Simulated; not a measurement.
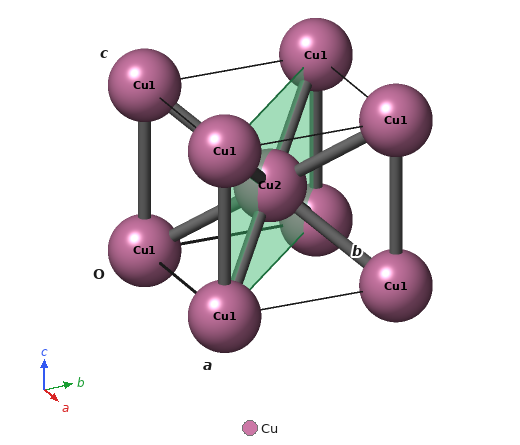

For Cu, the input geometry of an electronic-structure calculation (not necessarily at equilibrium): the shaded plane is a symmetry element of the crystal. The drawing is computed from the coordinates (standard cell, symmetry found to 0.002 Å).

a = 2.895 Å, b = 2.895 Å, c = 2.739 Å, α = 90.00°, β = 90.00°, γ = 90.00°.

```
atom       x       y       z
 Cu1  0.0000  0.0000  0.0000
 Cu2  0.5000  0.5000  0.5000
```

### Is it a mirror or a glide plane, and what is the operation?

It is a mirror plane, parallel to (1 1 0), through (1/2, 1/2, 1/2): x, y, z → −y+1, −x+1, z.

### Onto which atom does it carry each atom (up to whole multiples of a, b and c)?

Cu1 → Cu1, Cu2 → Cu2.

### What is the crystal's space group?

I4/mmm (No. 139).

Time and hardware: a run of the r2SCAN single point behind this took 22 s of wall time on one thread of Intel Xeon 6975P-C (Granite Rapids), with a peak memory of 0.59 GiB. The host was shared with other jobs. The program was a development build.
